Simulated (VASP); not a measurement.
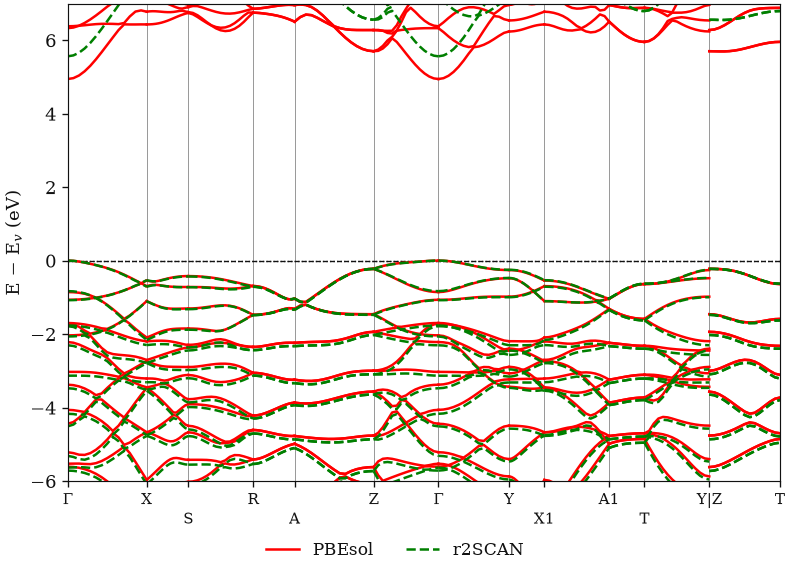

Band structures of Si2N2O, space group Cmc2_1, 10 atoms in the primitive cell (a = 5.25 Å, b = 5.25 Å, c = 4.87 Å, α = 90.00°, β = 90.00°, γ = 63.45°), by two methods on the same cell. Each is counted from its own valence-band top.

### How do the methods compare?

PBEsol gives a gap of 4.94 eV along the path and r2SCAN gives a gap of 5.56 eV along the path. Over the top 3 filled bands the two differ by 0.01 eV on average.

Settings. PBEsol: VASP PAW PBE potentials, release 64 (Si, N, O), no spin polarisation, no spin-orbit coupling, 4×4×4 k mesh, 520 eV cutoff, Gaussian smearing of 0.02 eV (VASP 6.6.1). r2SCAN: VASP PAW PBE potentials, release 64 (Si, N, O), no spin polarisation, no spin-orbit coupling, 4×4×4 k mesh, 520 eV cutoff, Gaussian smearing of 0.02 eV (VASP 6.6.1).

In reduced coordinates of the cell that was run, X is (0.346, −0.346, 0), S is (0, −0.5, 0), R is (0, −0.5, −0.5), A is (0.346, −0.346, −0.5), Z is (0, 0, −0.5), Y is (−0.5, −0.5, 0), X1 is (−0.346, −0.654, 0), A1 is (−0.346, −0.654, −0.5) and T is (−0.5, −0.5, −0.5). The PAW data sets were made with another functional. LDA, GGA and most meta-GGA functionals understate gaps. The cell comes from a database of computed structures, and whether it is the stable form of this composition wasn't checked. The cell was derived from a database entry in an earlier step, so it needn't be the measured one.

Wall time of the runs with 10 atoms in the input: PBEsol band structure, 4.5 min; r2SCAN band structure, 17 min. They ran on one MPI rank of AMD EPYC 9R45 (Zen 5). Launch command: `mpirun -np 1 vasp_std > vasp.out`. The times give a sense of scale, and aren't a controlled comparison. The hosts were shared with other jobs, which can slow a run.
